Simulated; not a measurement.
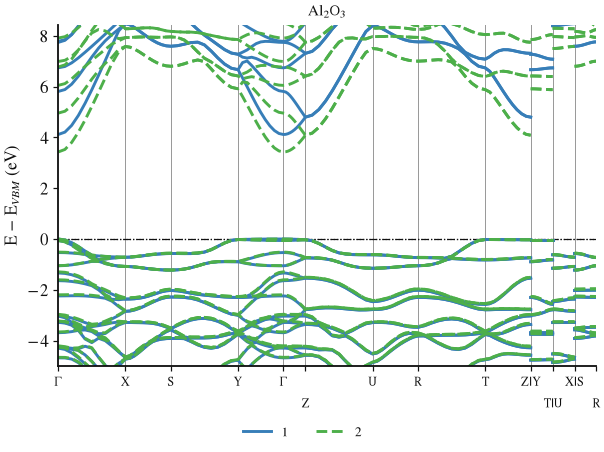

Band structures of Al2O3, space group Pnnm (No. 58), 10 atoms in the cell (a = 4.61 Å, b = 9.56 Å, c = 3.12 Å, α = 90.00°, β = 90.00°, γ = 90.00°), by two methods on the same cell. Each is counted from its own valence-band top.

**Which curve is which? The methods: PBEsol, r2SCAN.**

1 is r2SCAN; 2 is PBEsol. r2SCAN gives a gap of 4.12 eV along the path and PBEsol gives a gap of 3.43 eV along the path.

Settings. r2SCAN: built-in PAW, no spin polarisation, no spin-orbit coupling, 6×3×9 k mesh, 500 eV cutoff, Fermi-Dirac smearing of 0.05 eV. PBEsol: built-in PAW, no spin polarisation, no spin-orbit coupling, 6×3×9 k mesh, 420 eV cutoff, Fermi-Dirac smearing of 0.05 eV.

In reduced coordinates of the cell that was run, X is (0, 0, 0.5), S is (0.5, 0, 0.5), Y is (0.5, 0, 0), Z is (0, 0.5, 0), U is (0, 0.5, 0.5), R is (0.5, 0.5, 0.5) and T is (0.5, 0.5, 0). Bands are joined in order of energy. The cell is at −3 GPa in PBEsol and −4 GPa in r2SCAN. The PAW data sets were made with another functional. LDA, GGA and most meta-GGA functionals understate gaps. The usual form of Al2O3 is corundum.

Wall-clock times with 10 atoms in the input: PBEsol band structure, 10 s; r2SCAN band structure, 21 s. They ran on 4 threads of Arm Neoverse V1. Launch command: `dft run input.yaml --threads 4 --pin off --max-ram 11264MiB --backend cpu --events-out ev --progress --plain --runs-dir out`. This isn't a like-for-like benchmark. The hosts were shared with other jobs. The program was a development build.
